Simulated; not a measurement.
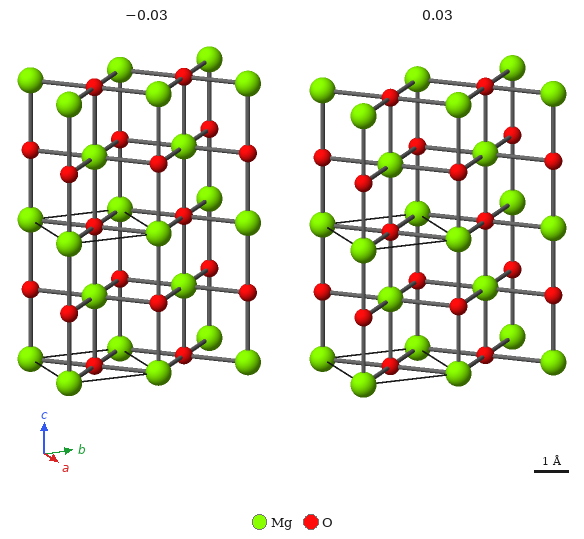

A crystal of MgO (set up in Fm-3m), under biaxial strain in the a–b plane (c relaxed, atoms fixed by symmetry), with energies (extrapolated to zero smearing) counted from the relaxed crystal, which is the row at zero; the cubic crystal is set up in a tetragonal cell with a = a(cubic)/√2 and c = a(cubic). The picture shows the first and the last member. A ball-and-stick model of the cell of the calculation, repeated 1 × 2 × 2 with one cell outlined, seen slightly off an axis.

Computed with an electronic-structure code: DFT r2SCAN, scalar-relativistic, plane waves, PAW. (plane-wave cutoff 500 eV; k-point mesh 8 × 8 × 6; occupations gaussian; smearing width 0.02 eV; no spin polarisation; force threshold 0.008 eV/Å)

```tsv
strain	energy (meV/atom)	a (Å)	c (Å)	band gap (eV)
−0.03	20.50	2.884	4.288	6.04
−0.02	?	?	?	?
−0.01	2.10	2.943	4.231	5.80
0.0	0.00	2.973	4.204	5.68
0.01	1.93	3.003	4.180	5.53
0.02	7.45	3.032	4.156	5.37
0.03	16.13	3.062	4.133	5.22
```

Fill in the missing row.

Answer. A parabola through three neighbouring rows (−0.03, −0.01, 0.0) gives, with Lagrange weights, (0.3333)(20.50) + (1.0000)(2.10) + (−0.3333)(0.00) = 8.93 meV/atom. The calculation gives 8.75 meV/atom (a = 2.914 Å, c = 4.259 Å). The estimate is 0.18 meV/atom too high. For the gap a parabola through the rows −0.03, −0.01, 0.0 gives 5.92 eV, and the calculation 5.92 eV (semilocal gaps, lower than measured ones as a rule). From the first member to the last: Mg–O 2.039 → 2.165 Å, Mg–O 2.144 → 2.067 Å.

The whole series:

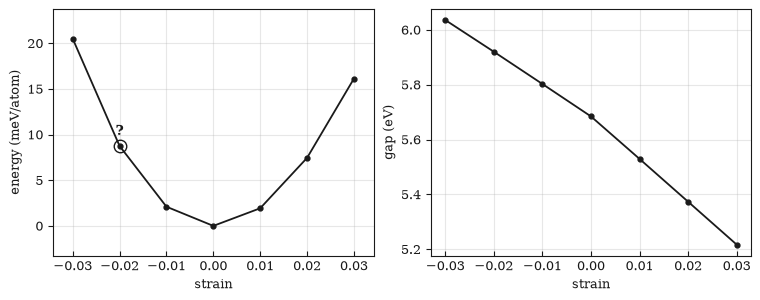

Wall-clock times with 4 atoms in the input, where recorded: r2SCAN single point, 6 s on one thread of Intel Xeon Platinum 8259CL (Skylake/Cascade Lake); r2SCAN cell relaxation (6 runs), 20 to 22 s each on one thread of Arm Neoverse V1. Launch command: `dft run input.yaml --threads 1 --pin off --max-ram 2560MiB --backend cpu --events-out ev --progress --plain --runs-dir out`. The times give a sense of scale, and aren't a controlled comparison. The hosts were shared with other jobs. The program was a development build.
